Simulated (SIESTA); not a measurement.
## TaRu: 7 runs along one coordinate

System: TaRu (P4/mmm, 2 atoms in the cell).
Method: Kohn-Sham DFT of a periodic cell, PBE, PseudoDojo 0.4 standard, converted to PSML, no spin polarisation (SIESTA 5.4.2).

The 7 runs differ only in the geometry, by an even scaling of the cell at fixed fractional positions. The structure derives from an entry of the Crystallography Open Database.

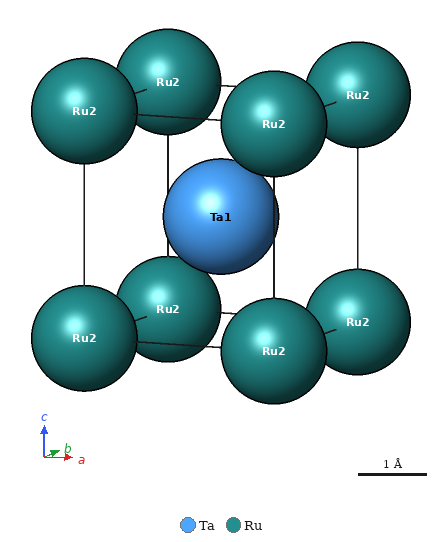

Figure 1. The structure of run 4 (spheres-only view of the cell of the calculation, seen slightly off an axis; atoms are numbered from 1 in the order of the input).

**Input file of run 4**
```
SystemName                      TaRu
SystemLabel                     TaRu
NumberOfSpecies                 2
NumberOfAtoms                   2
%block ChemicalSpeciesLabel
  1  73 Ta
  2  44 Ru
%endblock ChemicalSpeciesLabel
%include structure.fdf

%block kgrid.MonkhorstPack
    9   0   0  0.0
    0   9   0  0.0
    0   0   8  0.0
%endblock kgrid.MonkhorstPack
XC.Functional                   GGA
XC.Authors                      PBE
PAO.BasisSize                   DZP
PAO.EnergyShift                 0.003 Ry
Mesh.Cutoff                     800 Ry
OccupationFunction              FD
ElectronicTemperature           0.05 eV
MaxSCFIterations                120
SCF.MustConverge                false
SCF.Mixer.Method                Pulay
SCF.Mixer.Weight                0.25
SCF.Mixer.History               8
SCF.DM.Tolerance                5.0e-05
SCF.H.Tolerance                 1.0e-03 eV
WriteForces                     true
Charge.Mulliken                 end
%block PAO.Basis
  Ta 5
  n=5 0 2
    3.138 0.000
  n=6 0 2
    7.733 0.000
  n=5 1 2
    3.782 0.000
  n=6 1 1
    7.733
  n=5 2 2
    7.181 0.000
  Ru 5
  n=4 0 2
    2.997 0.000
  n=5 0 2
    8.634 0.000
  n=4 1 2
    3.435 0.000
  n=5 1 1
    8.634
  n=4 2 2
    5.937 0.000
%endblock PAO.Basis
```

**File structure.fdf of run 4**
```
LatticeConstant                 1.0 Ang
%block LatticeVectors
     3.0530000000     0.0000000000     0.0000000000
     0.0000000000     3.0530000000     0.0000000000
     0.0000000000     0.0000000000     3.3890000000
%endblock LatticeVectors
AtomicCoordinatesFormat         Fractional
%block AtomicCoordinatesAndAtomicSpecies
     0.5000000000     0.5000000000     0.5000000000  1  Ta
     0.0000000000     0.0000000000     0.0000000000  2  Ru
%endblock AtomicCoordinatesAndAtomicSpecies
```

Command:
```bash
siesta TaRu.fdf > TaRu.out 2>&1
```

Run 3 differs from it as follows:
```diff
-     3.0530000000     0.0000000000     0.0000000000
-     0.0000000000     3.0530000000     0.0000000000
-     0.0000000000     0.0000000000     3.3890000000
+     3.0325094497     0.0000000000     0.0000000000
+     0.0000000000     3.0325094497     0.0000000000
+     0.0000000000     0.0000000000     3.3662543482
```

**Results, with one run withheld**

| run | volume per atom (Å³) | free energy per atom, from the lowest run given (meV) | pressure (GPa) |
| --- | --- | --- | --- |
| 1 | 14.846 | 91.10 | 24.90 |
| 2 | 15.162 | 49.26 | 17.66 |
| 3 | 15.478 | ? | ? |
| 4 | 15.794 | 4.98 | 5.22 |
| 5 | 16.110 | 0.00 | −0.14 |
| 6 | 16.426 | 5.20 | −4.94 |
| 7 | 16.742 | 19.19 | −9.19 |

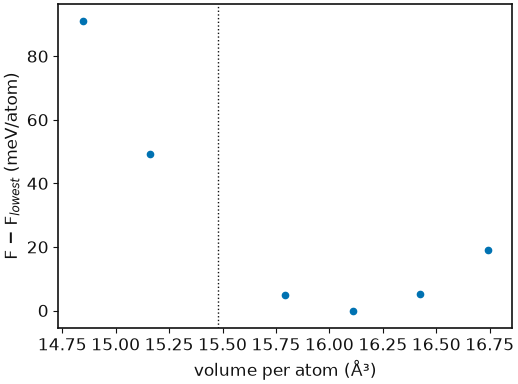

Figure 2. Free energy per atom of the runs given; the dotted line marks run 3.

Estimate the energy of run 3 from the others.

A cubic polynomial in V^(−2/3) (the Birch–Murnaghan form), fitted to the 6 runs given, misses them by at most 0.07 meV per atom. With x = V^(−2/3) − 0.15866 Å⁻², it reads F = 4.0752 + 4377.5 x + 1.193e+06 x² + 7.8192e+05 x³ (meV per atom). At run 3 it gives 20.98 meV per atom, and the run itself gives 20.97. The slope of the fit gives a pressure −dF/dV of 11.11 GPa there, and the run prints 11.14 GPa. The fit has its minimum at 16.102 Å³ per atom, where V d²F/dV² gives 259 GPa. Cell shape and fractional positions are held, so this is the stiffness under even scaling; the relaxed bulk modulus wasn't computed.

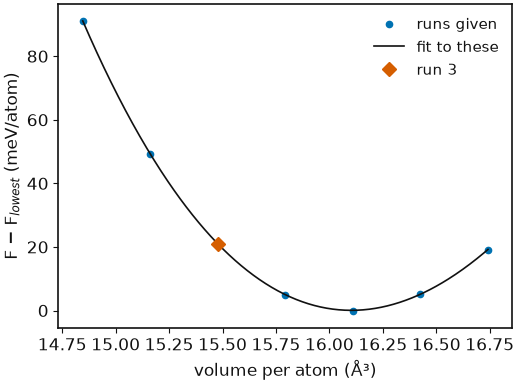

Figure 3. The fit and the withheld run.

**Some lines of the output (run 3)**
```
[...]
outcell: Cell volume (Ang**3)        :     30.9565
stepf: Fermi-Dirac step function
siesta: Etot    =     -4520.442189
siesta: FreeEng =     -4520.458313
        iscf     Eharris(eV)        E_KS(eV)     FreeEng(eV)     dDmax    Ef(eV) dHmax(eV)
siesta: E_KS(eV) =            -4522.0509
siesta: E_KS - E_eggbox =     -4522.0509
siesta: Etot    =     -4522.050940
siesta: FreeEng =     -4522.072179
siesta:         Fermi =      -4.248993
siesta: Cell volume =         30.956457 Ang**3
    Orbital volume contribution        =           2.710478 eV
```

Notes: Points of doubt noted for this run: mulliken charges of long orbitals. Spin–orbit coupling is left out, which matters for Ta. With a small basis of atomic orbitals these values can differ much from converged plane-wave results.

Run times: 7 timed runs behind this (PBE single point; inputs of 2 atoms) took 92 s to 1.9 min of wall time each (median 97 s), on one thread of Arm Neoverse V1. Launch command of the longest: `siesta < TaRu.fdf > TaRu.out 2>&1`. The hosts were shared with other jobs.
